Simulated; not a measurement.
**Rh: elastic-constant calculation (part 1 of 2)**

System: Rh (Fm-3m, 1 atom in the cell).
Method: DFT PBEsol, scalar-relativistic, plane waves, PAW, no spin polarisation.

The structure derives from an entry of the Crystallography Open Database. It belongs to a series of runs on one base structure; here: elastic constants, atoms relaxed.

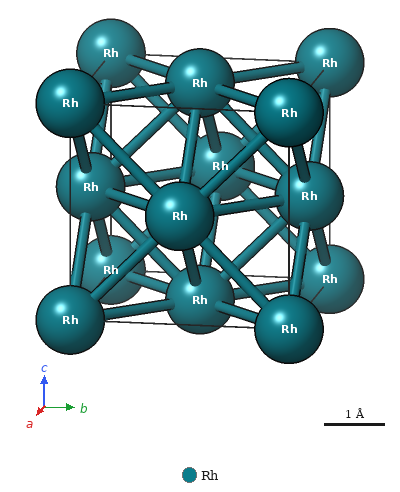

The structure as given in the input (ball-and-stick view of the cell 4 times as large as that of the calculation, set on its symmetry axes, seen slightly off an axis).

### Results in brief

| quantity | value |
| --- | --- |
| outcome | converged |
| space group (tolerance 0.01 Å) | Fm-3m (225) |
| electrons treated | 17 |
| free energy | −6338.7873 eV |
| Fermi energy | 23.332 eV |
| gap on the k-point mesh | none (metallic) |
| pressure | 6.99 GPa |
| bulk modulus (Hill) | 325.0 GPa |
| shear modulus (Hill) | 181.2 GPa |
| largest force (length of the vector) | under 0.001 eV/Å |
| elastic stability | stable |
| hardware | 1 thread of AMD EPYC (Zen 3), 32 GiB of memory available, shared host |
| wall time | 74 s |
| peak memory | 0.54 GiB |

Results are sensitive to the k-point mesh. The cell is under a pressure of 7.0 GPa at this level, so it is not at its volume of zero pressure.

### Input file
```yaml
crystal:
  lattice:
    - [0.0, 1.8777731661, 1.8777731661]
    - [1.8777731661, 0.0, 1.8777731661]
    - [1.8777731661, 1.8777731661, 0.0]
  atoms:
    - { symbol: Rh, position: [0.0, 0.0, 0.0] }
basis:
  ecutwfc: 420
kpoints:
  mp_grid: { grid: [20, 20, 20] }
hamiltonian:
  xc: pbesol
scf:
  occupations: { method: fermi_dirac, width: 0.15 }
output:
  forces: true
  stress: true
  eigenvalues: true
elastic:
  mode: relaxed_ion
  amplitude: 0.005
```

Launched with:
```bash
dft run input.yaml --threads 1 --pin off --max-ram 3072MiB --backend cpu --events-out ev --progress --plain --runs-dir out
```

### Log
```
Engine: dft, x86_64-unknown-linux-gnu
Pseudopotentials: kind: paw
Pseudopotential: Rh, paw, valence charge 17, recommended cutoff 420 eV (normal), Rh.paw
Functional definition: PBEsol
  exchange = pbesol_x
  correlation = pbesol_c
Crystal: 1 atoms, lattice volume = 13.242 Å³
Basis set: ecut = 420 eV, 259 PW (Γ), exchange–correlation on 36×36×36 points (8 copies of the dense FFT grid, shifted against one another)
Bands: 13, of which v1, the nominal top of the filled ones, is band 9 counted from 1 (8 counted from 0)
Symmetry: 48 space group operations
Space group: Fm-3m (ITA 225), of the structure as read, at distance tolerance 2.4e-5 Å
k-points: 256 of 8000
Non-local potential: Rh, projectors of the file, l = 0: 3, l = 1: 2, l = 2: 2, l = 3: 1
PAW form: soft (Blöchl's): semilocal exchange-correlation on the pseudo side does not see the compensation charge
PAW frozen core: Rh, regenerated for the run's functional, and the local potential with it (the file was generated under x = pbe(κ = 0.804, μ = 0.2195149727645171), c = pbe(β = 0.06672455060314922))
PAW one-centre angular grid: Rh, 590 points (default); XC on 64 Gauss nodes
Initial density: superposition of atomic densities (neutral atoms: chi_scale 0, normalization atom), corrected by the library's trained network
Initial wavefunctions: pseudopotential atomic-orbital guess
Functional: x = pbesol(κ = 0.804, μ = 0.12345679012345678), c = pbesol(β = 0.046)
SCF iter   1: F=—  HF=-6338.789848 eV  |F-HF|=—  |Δ(HF+E_count)|=         —  Δρ=9.36e-3  dr2=8.49e-3  ethr=1.77e-3  ⟨swp⟩=4.8  Hψ=18049  notcnv=0
preconditioner: auto → none  [metal: Δε(μ)=0.027 eV  Ē_g=14.345 eV  σ=0.150 eV  W_gap=0.04  n_scr=0 (ndim 8)  ℏωp=30.6 eV  f_vac=0.000  D(μ)=1.25/eV (n_scr^D=14)]
SCF iter   2: F=—  HF=-6338.787500 eV  |F-HF|=—  |Δ(HF+E_count)|=   2.35e-3  Δρ=3.62e-3  dr2=8.67e-4  ethr=4.99e-5  ⟨swp⟩=2.7  Hψ=7131  notcnv=0
SCF iter   3: F=—  HF=-6338.787267 eV  |F-HF|=—  |Δ(HF+E_count)|=   2.33e-4  Δρ=1.55e-3  dr2=5.53e-5  ethr=5.10e-6  ⟨swp⟩=2.4  Hψ=4962  notcnv=0
SCF iter   4: F=—  HF=-6338.787264 eV  |F-HF|=—  |Δ(HF+E_count)|=   2.05e-6  Δρ=8.88e-5  dr2=3.19e-7  ethr=3.25e-7  ⟨swp⟩=2.0  Hψ=5457  notcnv=0
SCF iter   5: F=—  HF=-6338.787267 eV  |F-HF|=—  |Δ(HF+E_count)|=   2.03e-6  Δρ=2.00e-5  dr2=9.26e-9  ethr=1.88e-9  ⟨swp⟩=2.0  Hψ=5491  notcnv=0
SCF iter   6: F=—  HF=-6338.787267 eV  |F-HF|=—  |Δ(HF+E_count)|=   3.67e-9  Δρ=4.20e-6  dr2=4.81e-10  ethr=5.45e-11  ⟨swp⟩=2.0  Hψ=4576  notcnv=0
SCF iter   7: F=—  HF=-6338.787267 eV  |F-HF|=—  |Δ(HF+E_count)|=  1.09e-10  Δρ=1.57e-7  dr2=2.12e-12  ethr=2.83e-12  ⟨swp⟩=2.0  Hψ=3580  notcnv=0
SCF iter   8: F=-6338.787267 eV  HF=-6338.787267 eV  |F-HF|=9.09e-13  |Δ(HF+E_count)|=  9.09e-13  Δρ=2.79e-8  dr2=7.56e-14  ethr=1.00e-12  ⟨swp⟩=4.9  Hψ=11598  notcnv=0
SCF 1 converged in 8 iterations: F = -6338.787267 eV  dr2 = 7.56e-14
  greatest PAW one-centre occupation: 1.000 electrons in one spin orbital (limit 2), on the Rh atom at site 0 (counted from 0), in its partial waves of l = 0
Crystal: 1 atoms, lattice volume = 13.110 Å³
Symmetry: 16 space group operations
k-points: 641 of 8000
Initial density: handed on by an earlier stage of this run
Initial wavefunctions: those handed on with the density
iter 1 solved again at ethr=8.83e-7 eV; its pass at ethr=3.10e-3 eV (dr2=1.50e-4 eV) is discarded
SCF iter   1: F=—  HF=-6338.779392 eV  |F-HF|=—  |Δ(HF+E_count)|=         —  Δρ=1.23e-3  dr2=1.13e-4  ethr=8.83e-7  ⟨swp⟩=2.0  Hψ=58338  notcnv=0
preconditioner: auto → none  [metal: Δε(μ)=0.010 eV  Ē_g=14.480 eV  σ=0.150 eV  W_gap=0.02  n_scr=0 (ndim 8)  ℏωp=30.8 eV  f_vac=0.000  D(μ)=1.24/eV (n_scr^D=14)]
SCF iter   2: F=—  HF=-6338.779370 eV  |F-HF|=—  |Δ(HF+E_count)|=   2.19e-5  Δρ=5.81e-4  dr2=1.28e-5  ethr=6.64e-7  ⟨swp⟩=2.2  Hψ=11533  notcnv=0
SCF iter   3: F=—  HF=-6338.779370 eV  |F-HF|=—  |Δ(HF+E_count)|=   3.31e-7  Δρ=2.71e-4  dr2=2.12e-6  ethr=7.54e-8  ⟨swp⟩=2.7  Hψ=13297  notcnv=0
SCF iter   4: F=—  HF=-6338.779370 eV  |F-HF|=—  |Δ(HF+E_count)|=   4.72e-7  Δρ=6.90e-5  dr2=1.47e-7  ethr=1.25e-8  ⟨swp⟩=1.0  Hψ=8333  notcnv=0
SCF iter   5: F=—  HF=-6338.779370 eV  |F-HF|=—  |Δ(HF+E_count)|=   3.83e-8  Δρ=9.69e-6  dr2=2.58e-9  ethr=8.67e-10  ⟨swp⟩=2.0  Hψ=12350  notcnv=0
SCF iter   6: F=—  HF=-6338.779370 eV  |F-HF|=—  |Δ(HF+E_count)|=   2.00e-9  Δρ=7.41e-7  dr2=1.83e-11  ethr=1.52e-11  ⟨swp⟩=2.0  Hψ=13676  notcnv=0
SCF iter   7: F=—  HF=-6338.779370 eV  |F-HF|=—  |Δ(HF+E_count)|=  9.09e-13  Δρ=1.35e-7  dr2=8.42e-13  ethr=1.08e-13 (applied; sched 1.00e-12)  ⟨swp⟩=1.6  Hψ=10268  notcnv=0
SCF iter   8: F=-6338.779370 eV  HF=-6338.779370 eV  |F-HF|=3.64e-12  |Δ(HF+E_count)|=  9.09e-13  Δρ=4.51e-9  dr2=1.29e-15  ethr=1.00e-12  ⟨swp⟩=4.0  Hψ=27976  notcnv=0
SCF 2 converged in 8 iterations: F = -6338.779370 eV  dr2 = 1.29e-15
Crystal: 1 atoms, lattice volume = 13.375 Å³
Basis set: ecut = 420 eV, 267 PW (Γ), exchange–correlation on 36×36×36 points (8 copies of the dense FFT grid, shifted against one another)
iter 1 solved again at ethr=3.60e-9 eV; its pass at ethr=3.10e-3 eV (dr2=6.12e-7 eV) is discarded
SCF iter   1: F=—  HF=-6338.791010 eV  |F-HF|=—  |Δ(HF+E_count)|=         —  Δρ=1.86e-4  dr2=6.29e-7  ethr=3.60e-9  ⟨swp⟩=2.2  Hψ=54882  notcnv=0
preconditioner: auto → none  [metal: Δε(μ)=0.006 eV  Ē_g=14.255 eV  σ=0.150 eV  W_gap=0.01  n_scr=0 (ndim 8)  ℏωp=30.5 eV  f_vac=0.000  D(μ)=1.28/eV (n_scr^D=14)]
SCF iter   2: F=—  HF=-6338.791012 eV  |F-HF|=—  |Δ(HF+E_count)|=   2.05e-6  Δρ=8.91e-5  dr2=7.90e-8  ethr=3.60e-9  ⟨swp⟩=2.3  Hψ=11943  notcnv=0
SCF iter   3: F=—  HF=-6338.791012 eV  |F-HF|=—  |Δ(HF+E_count)|=   1.90e-7  Δρ=4.97e-5  dr2=1.43e-8  ethr=4.65e-10  ⟨swp⟩=2.6  Hψ=12626  notcnv=0
SCF iter   4: F=—  HF=-6338.791012 eV  |F-HF|=—  |Δ(HF+E_count)|=   8.73e-8  Δρ=1.74e-5  dr2=1.78e-9  ethr=8.44e-11  ⟨swp⟩=1.0  Hψ=8333  notcnv=0
SCF iter   5: F=—  HF=-6338.791012 eV  |F-HF|=—  |Δ(HF+E_count)|=   1.17e-8  Δρ=2.99e-6  dr2=5.34e-11  ethr=1.05e-11  ⟨swp⟩=1.0  Hψ=8333  notcnv=0
SCF iter   6: F=—  HF=-6338.791012 eV  |F-HF|=—  |Δ(HF+E_count)|=  3.57e-10  Δρ=2.60e-7  dr2=4.10e-13  ethr=3.14e-13 (applied; sched 1.00e-12)  ⟨swp⟩=1.0  Hψ=8333  notcnv=0
SCF iter   7: F=-6338.791012 eV  HF=-6338.791012 eV  |F-HF|=1.82e-12  |Δ(HF+E_count)|=  3.64e-12  Δρ=1.22e-8  dr2=2.05e-15  ethr=1.00e-12  ⟨swp⟩=4.0  Hψ=27911  notcnv=0
SCF 3 converged in 7 iterations: F = -6338.791012 eV  dr2 = 2.05e-15
Crystal: 1 atoms, lattice volume = 13.308 Å³
SCF iter   1: F=—  HF=-6338.789640 eV  |F-HF|=—  |Δ(HF+E_count)|=         —  Δρ=9.30e-7  dr2=1.75e-11  ethr=1.00e-12  ⟨swp⟩=8.9  Hψ=67910  notcnv=0
preconditioner: auto → none  [metal: Δε(μ)=0.005 eV  Ē_g=14.309 eV  σ=0.150 eV  W_gap=0.01  n_scr=0 (ndim 8)  ℏωp=30.5 eV  f_vac=0.000  D(μ)=1.27/eV (n_scr^D=14)]
SCF iter   2: F=—  HF=-6338.789640 eV  |F-HF|=—  |Δ(HF+E_count)|=  2.73e-11  Δρ=4.62e-7  dr2=3.18e-12  ethr=1.03e-13 (applied; sched 1.00e-12)  ⟨swp⟩=1.7  Hψ=15829  notcnv=0
SCF iter   3: F=—  HF=-6338.789640 eV  |F-HF|=—  |Δ(HF+E_count)|=  5.46e-12  Δρ=1.85e-7  dr2=7.51e-13  ethr=1.87e-14 (applied; sched 1.00e-12)  ⟨swp⟩=2.7  Hψ=14277  notcnv=0
SCF iter   4: F=-6338.789640 eV  HF=-6338.789640 eV  |F-HF|=0.00e0  |Δ(HF+E_count)|=    0.00e0  Δρ=8.99e-9  dr2=1.84e-15  ethr=1.00e-12  ⟨swp⟩=2.7  Hψ=29064  notcnv=0
SCF 4 converged in 4 iterations: F = -6338.789640 eV  dr2 = 1.84e-15
Crystal: 1 atoms, lattice volume = 13.176 Å³
SCF iter   1: F=—  HF=-6338.783854 eV  |F-HF|=—  |Δ(HF+E_count)|=         —  Δρ=7.09e-7  dr2=1.25e-11  ethr=1.00e-12  ⟨swp⟩=9.3  Hψ=69614  notcnv=0
preconditioner: auto → none  [metal: Δε(μ)=0.014 eV  Ē_g=14.422 eV  σ=0.150 eV  W_gap=0.02  n_scr=0 (ndim 8)  ℏωp=30.7 eV  f_vac=0.000  D(μ)=1.25/eV (n_scr^D=14)]
SCF iter   2: F=—  HF=-6338.783854 eV  |F-HF|=—  |Δ(HF+E_count)|=  9.09e-12  Δρ=3.33e-7  dr2=1.72e-12  ethr=7.35e-14 (applied; sched 1.00e-12)  ⟨swp⟩=2.5  Hψ=18445  notcnv=0
SCF iter   3: F=—  HF=-6338.783854 eV  |F-HF|=—  |Δ(HF+E_count)|=  1.82e-12  Δρ=1.65e-7  dr2=3.87e-13  ethr=1.01e-14 (applied; sched 1.00e-12)  ⟨swp⟩=2.6  Hψ=12015  notcnv=0
SCF iter   4: F=-6338.783854 eV  HF=-6338.783854 eV  |F-HF|=9.09e-13  |Δ(HF+E_count)|=  2.73e-12  Δρ=1.03e-8  dr2=2.90e-15  ethr=1.00e-12  ⟨swp⟩=4.0  Hψ=25201  notcnv=0
SCF 5 converged in 4 iterations: F = -6338.783854 eV  dr2 = 2.90e-15
Symmetry: 8 space group operations
k-points: 1166 of 8000
iter 1 solved again at ethr=3.04e-7 eV; its pass at ethr=3.10e-3 eV (dr2=5.16e-5 eV) is discarded
SCF iter   1: F=—  HF=-6338.786339 eV  |F-HF|=—  |Δ(HF+E_count)|=         —  Δρ=1.33e-3  dr2=4.27e-5  ethr=3.04e-7  ⟨swp⟩=2.5  Hψ=109385  notcnv=0
preconditioner: auto → none  [metal: Δε(μ)=0.000 eV  Ē_g=14.372 eV  σ=0.150 eV  W_gap=0.00  n_scr=0 (ndim 8)  ℏωp=30.6 eV  f_vac=0.000  D(μ)=1.26/eV (n_scr^D=14)]
SCF iter   2: F=—  HF=-6338.786333 eV  |F-HF|=—  |Δ(HF+E_count)|=   5.26e-6  Δρ=4.62e-4  dr2=4.49e-6  ethr=2.51e-7  ⟨swp⟩=1.0  Hψ=15158  notcnv=0
SCF iter   3: F=—  HF=-6338.786333 eV  |F-HF|=—  |Δ(HF+E_count)|=   2.54e-7  Δρ=1.03e-4  dr2=2.22e-7  ethr=2.64e-8  ⟨swp⟩=1.0  Hψ=15158  notcnv=0
SCF iter   4: F=—  HF=-6338.786333 eV  |F-HF|=—  |Δ(HF+E_count)|=   3.15e-7  Δρ=1.28e-5  dr2=1.51e-8  ethr=1.30e-9  ⟨swp⟩=2.0  Hψ=24375  notcnv=0
SCF iter   5: F=—  HF=-6338.786333 eV  |F-HF|=—  |Δ(HF+E_count)|=   4.06e-9  Δρ=4.21e-6  dr2=4.67e-10  ethr=8.91e-11  ⟨swp⟩=2.3  Hψ=22064  notcnv=0
SCF iter   6: F=—  HF=-6338.786333 eV  |F-HF|=—  |Δ(HF+E_count)|=  1.66e-10  Δρ=3.14e-7  dr2=4.09e-12  ethr=2.75e-12  ⟨swp⟩=1.8  Hψ=19950  notcnv=0
SCF iter   7: F=-6338.786333 eV  HF=-6338.786333 eV  |F-HF|=9.09e-13  |Δ(HF+E_count)|=    0.00e0  Δρ=3.29e-8  dr2=2.58e-14  ethr=1.00e-12  ⟨swp⟩=3.0  Hψ=61757  notcnv=0
SCF 6 converged in 7 iterations: F = -6338.786333 eV  dr2 = 2.58e-14
iter 1 solved again at ethr=1.87e-9 eV; its pass at ethr=3.10e-3 eV (dr2=3.18e-7 eV) is discarded
```
